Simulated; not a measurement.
## Energy of Mo along a shift of atoms along one path

System: Mo (P4/nmm, 2 atoms in the cell).
Method: DFT PBE, scalar-relativistic, plane waves, PAW, no spin polarisation.

The 5 runs differ only in the geometry, by a shift of atoms along one path in a fixed cell. The shift s is measured from run 3: Mo1 moves along the Cartesian direction (0.00, 0.00, 1.00), and Mo2 with it in fixed proportion. The structure derives from an entry of the Crystallography Open Database.

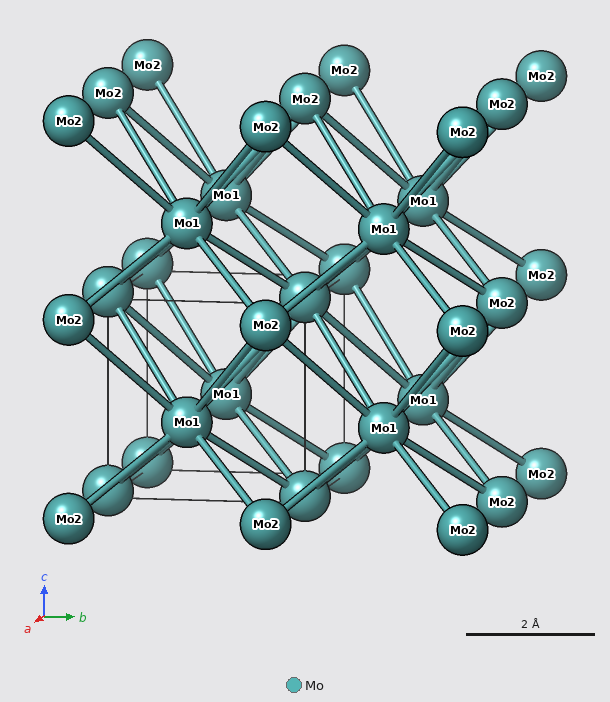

Figure 1. The structure of run 3 (ball-and-stick view of the cell of the calculation, repeated 2 × 2 × 2, seen slightly off an axis; atoms are numbered from 1 in the order of the input).

### Input of run 3
```yaml
crystal:
  lattice:
    - [0.0, -3.142, 0.0]
    - [-3.142, 0.0, 0.0]
    - [0.0, 0.0, -3.142]
  atoms:
    - { symbol: Mo, position: [0.5, 0.5, 0.4641947804] }
    - { symbol: Mo, position: [0.0, 0.0, 0.0358052196] }
basis:
  ecutwfc: 420
kpoints:
  mp_grid: { grid: [16, 16, 16] }
hamiltonian:
  xc: pbe
scf:
  occupations: { method: gaussian, width: 0.15 }
output:
  forces: true
  stress: true
  eigenvalues: true
```

Command:
```bash
dft run input.yaml --threads 2 --pin off --max-ram 5120MiB --backend cpu --events-out ev --progress --plain --runs-dir out
```

Run 4 differs from it as follows:
```diff
-    - { symbol: Mo, position: [0.5, 0.5, 0.4641947804] }
-    - { symbol: Mo, position: [0.0, 0.0, 0.0358052196] }
+    - { symbol: Mo, position: [0.5, 0.5, 0.4283895608] }
+    - { symbol: Mo, position: [0.0, 0.0, 0.0716104392] }
```

### Results, with one run withheld

```csv
run,shift s of Mo1 (Å),"free energy per atom, from the lowest run given (meV)",pressure (GPa),force along the path (eV/Å)
1,−0.4125,638.69,28.97,8.861
2,−0.0375,0.00,6.35,−2.014
3,0.0000,50.26,8.37,−3.401
4,0.1125,?,?,?
5,0.1500,483.97,23.84,−7.632
```

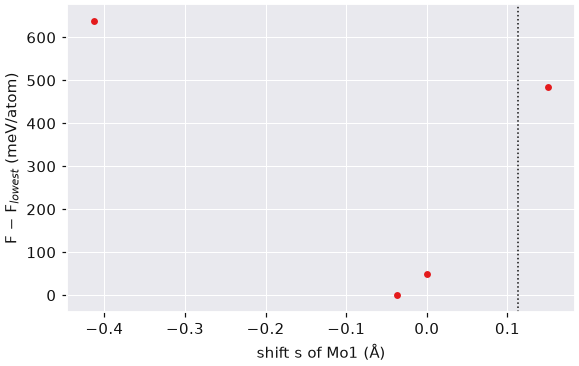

Figure 2. Free energy per atom of the runs given; the dotted line marks run 4.

What should run 4 give?

A quadratic polynomial in the coordinate, fitted to the 4 runs given, misses them by at most 2.05 meV per atom. With x = s + 0.0750, it reads F = −34.443 + 583.78 x + 7639.7 x² (meV per atom). At run 4 it gives 343.60 meV per atom, and the run itself gives 348.86. The slope of the fit gives a force −dF/ds of −6.897 eV/Å along the path (summed over the atoms that move), and the printed forces give −6.833 eV/Å. The fit has its minimum at s = −0.1132 Å.

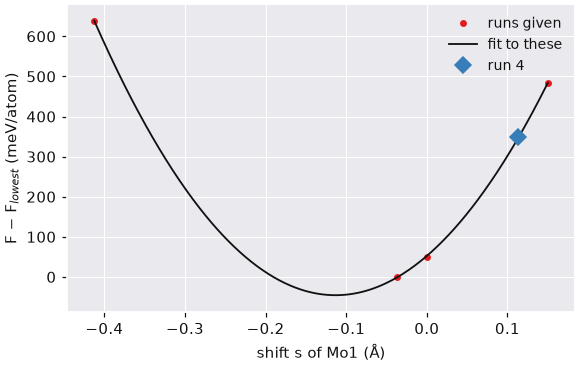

Figure 3. The fit and the withheld run.

### Output, shortened to warnings, some set-up lines, iterations and results (run 4)
```
Basis set: ecut = 420 eV, 619 PW (Γ), exchange–correlation on 48×48×48 points (8 copies of the dense FFT grid, shifted against one another)
Symmetry: 16 space group operations
k-points: 405 of 4096
Initial density: superposition of atomic densities (neutral atoms: chi_scale 0, normalization atom), corrected by the library's trained network
[...]
SCF iter   1: F=—  HF=-9911.276146 eV  |F-HF|=—  |Δ(HF+E_count)|=         —  Δρ=4.97e-3  dr2=2.81e-3  ethr=1.77e-3  ⟨swp⟩=5.1  Hψ=32871  notcnv=0
SCF iter   2: F=—  HF=-9911.275743 eV  |F-HF|=—  |Δ(HF+E_count)|=   4.03e-4  Δρ=2.80e-3  dr2=9.09e-4  ethr=1.00e-5  ⟨swp⟩=1.4  Hψ=11437  notcnv=0
SCF iter   3: F=—  HF=-9911.275853 eV  |F-HF|=—  |Δ(HF+E_count)|=   1.10e-4  Δρ=3.05e-4  dr2=2.00e-5  ethr=3.25e-6  ⟨swp⟩=2.0  Hψ=12738  notcnv=0
SCF iter   4: F=—  HF=-9911.275853 eV  |F-HF|=—  |Δ(HF+E_count)|=   5.77e-7  Δρ=7.39e-5  dr2=1.42e-6  ethr=7.15e-8  ⟨swp⟩=2.0  Hψ=12455  notcnv=0
SCF iter   5: F=-9911.275852 eV  HF=-9911.275852 eV  |F-HF|=9.48e-9  |Δ(HF+E_count)|=   2.14e-7  Δρ=1.82e-5  dr2=5.83e-8  ethr=5.07e-9  ⟨swp⟩=2.2  Hψ=10388  notcnv=0
SCF iter   6: F=-9911.275852 eV  HF=-9911.275852 eV  |F-HF|=8.34e-9  |Δ(HF+E_count)|=   9.94e-9  Δρ=5.56e-6  dr2=1.10e-8  ethr=2.08e-10  ⟨swp⟩=2.2  Hψ=26090  notcnv=0
SCF 1 converged in 6 iterations: F = -9911.275852 eV  dr2 = 1.10e-8
SCF converged after 6 iterations
Free energy (F): -9911.275852 eV
Harris-Foulkes:  -9911.275852 eV  (|F-HF|=8.34e-9)
Internal energy: -9911.259533 eV  (E = F + TS)
E sigma→0 (E₀):  -9911.267692 eV
Entropy (-TS):   -0.016320 eV (-8.160 meV/atom)
Fermi energy:    20.987619 eV
--- Per-component energies (eV) ---
  E_band       = -104.427835
  E_kinetic    = 888.222227
  E_local      = -1634.104615  (includes V_loc(G=0)·N_el)
  E_nonlocal   = 287.979691
  E_hartree    = 551.601291
  E_xc         = -368.501398
  E_vxc        = -460.090020  (∫ρ·V_xc dr)
  E_paw        = -6403.761240  (= ΣΔE_a)
  E_vpaw       = -289.635209  (= ΣTr[D̂ρ^β])
  E_aug_tail   = 0.000081  (compensation charges beyond the density's cutoff)
  E_ewald      = -3232.695570
  E_smearing   = -0.016320  (= −TS)
  E_closure    = 0.000000  (closes the sum)
  Σ components = -9911.275852   (vs F -9911.275852, Δ=0.00e0)
--- Forces (eV/Å), atoms counted from 1 ---
  atom   1  Mo     0.00000000     0.00000000    -3.41634792
  atom   2  Mo     0.00000000     0.00000000     3.41634792
  max |Σ_I F_I| component: 4.44e-16 eV/Å
--- Stress (GPa, compression-positive) ---
       23.305440       0.000000       0.000000
        0.000000      23.305440       0.000000
        0.000000       0.000000      10.989415
  P = ⅓ Tr σ = 19.2001 GPa (192.001 kbar)
```

Run times: 5 timed runs behind this (PBE single point; inputs of 2 atoms) needed 8.1 to 9.7 s of wall time each (median 9.2 s), on 2 threads of Intel Xeon Platinum 8259CL (Skylake/Cascade Lake). The hosts were shared, and the program was a development build.
